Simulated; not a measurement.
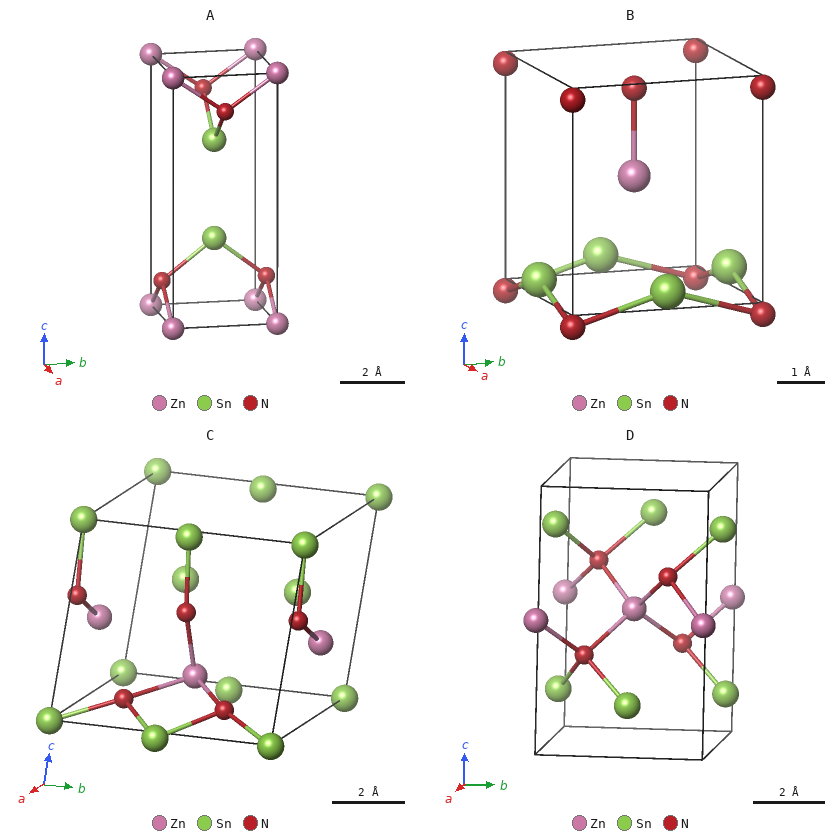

Four structures of ZnSn2N2, each relaxed to rest (conventional cells in solid outline, small ones repeated, each panel with its own scale). Method: DFT PBE, scalar-relativistic, plane waves, PAW, without spin polarisation.

Name the structure in each panel.

Answer. A: 5 atoms a cell on a primitive tetragonal lattice, P-4m2; B: 5 atoms a cell on a primitive tetragonal lattice, P4mm; C: 10 atoms a cell on a primitive monoclinic lattice, Pm; D: 10 atoms a cell on a base-centred monoclinic lattice, C2.

Rank them by energy, lowest first.

Answer. D, then A (+30 meV/atom), C (+65 meV/atom) and B (+395 meV/atom), energies at zero smearing.

Collect the results in a table.

Answer.
| panel | structure | E − E(lowest) (meV/atom) | volume (Å³/atom) | gap (eV) |
| --- | --- | --- | --- | --- |
| D | C2 | 0 | 17.5 | metal |
| A | P-4m2 | 30 | 18.1 | metal |
| C | Pm | 65 | 18.7 | 0.22 |
| B | P4mm | 395 | 18.8 | metal |

Some of these may be structure types tried for this composition rather than known phases, and the most stable form need not be among them. Gaps are taken on the k-mesh, the band path or extra points of each run.

Wall time of the runs: PBE cell relaxation (3 runs, 5 to 10 atoms), 55 s to 6.1 min each; PBE single point (5 atoms), 2.3 min. They ran on one thread of Intel Xeon 6975P-C (Granite Rapids). This isn't a like-for-like benchmark. The hosts were shared, and the program was a development build.
